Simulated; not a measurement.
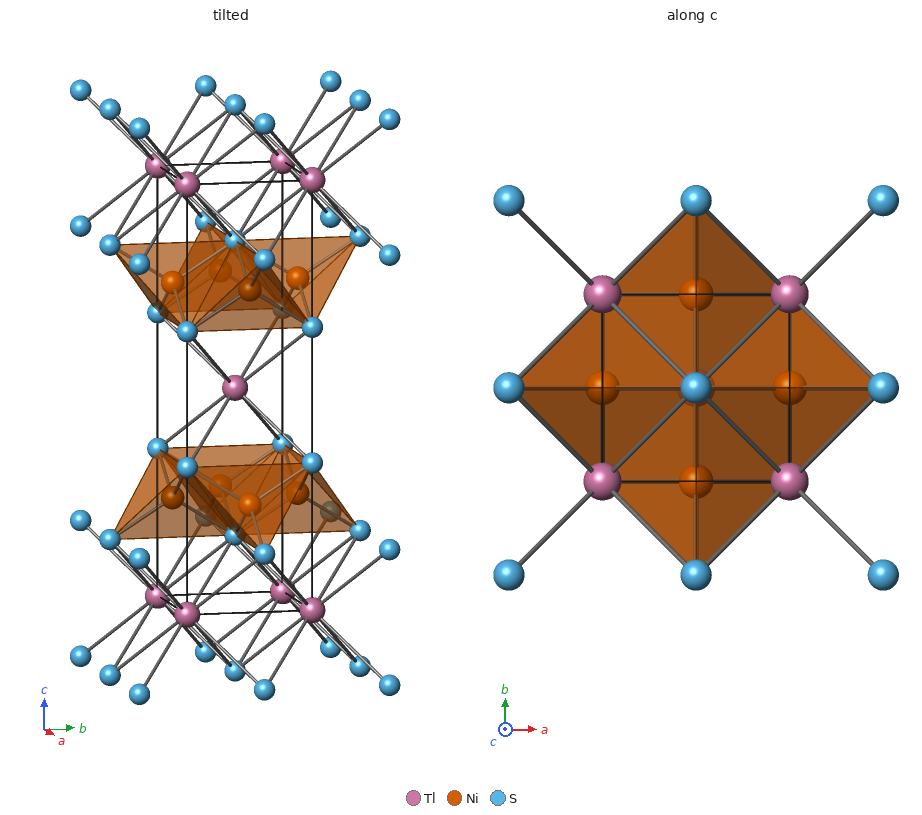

The image is a polyhedral drawing of a crystal, viewed slightly off an axis and along the c axis. One conventional unit cell is framed, with atoms on its boundary repeated. A few atoms beyond the faces are included.

TlNi₂S₂, ThCr₂Si₂ type, space group I4/mmm (No. 139), a = 3.811 Å, b = 3.811 Å, c = 12.913 Å, α = 90.00°, β = 90.00°, γ = 90.00°. The structure was taken from a structure as deposited in the Crystallography Open Database. Earlier steps of the study, as a rule a relaxation of our own, may have changed the cell and positions, so they can lie some per cent off the listed ones. The program was used for an electronic-structure calculation on it.

This one geometry was computed with an electronic-structure code (DFT, plane waves, PAW) at four levels of theory: LDA, PBE with spin-orbit coupling, r2SCAN and PBEsol.

> Which level gives the highest pressure at this volume, and what does that say about its equilibrium volume?

Highest: PBE with spin-orbit coupling (-0.1 GPa), which points to the largest equilibrium volume. Lowest, with the smallest volume: LDA (-7.5 GPa). Levels within 0.5 GPa of each other can't be told apart.

> How does the band gap change with the level of theory?

All levels give a metal.

> Collect the results in a table.

| level | cutoff (eV) | k-mesh of the run's cell | gap (eV) | pressure (GPa) | absolute moment (μB/atom) |
| --- | --- | --- | --- | --- | --- |
| LDA | 420 | 10×10×10 | metal | -7.5 | 0.00 |
| PBE with spin-orbit coupling | 420 | 10×10×10 | metal | -0.1 | 0.00 |
| r2SCAN | 500 | 10×10×10 | metal | -0.9 | 0.35 |
| PBEsol | 420 | 10×10×10 | metal | -4.6 | 0.00 |

Gaps are taken on the k-mesh, the band path or extra points of each run.

Wall time of the runs with 5 atoms in the input: PBEsol single point, 11 s; LDA single point, 12 s; r2SCAN single point, 63 s; PBE single point with spin-orbit coupling, 2 min. They ran on 4 threads of Arm Neoverse V2. Launch command: `dft run input.yaml --threads 4 --pin off --max-ram 7168MiB --backend cpu --events-out ev --progress --plain --runs-dir out`. This isn't a like-for-like benchmark. The hosts were shared, so the times are rough. The program was a development build.
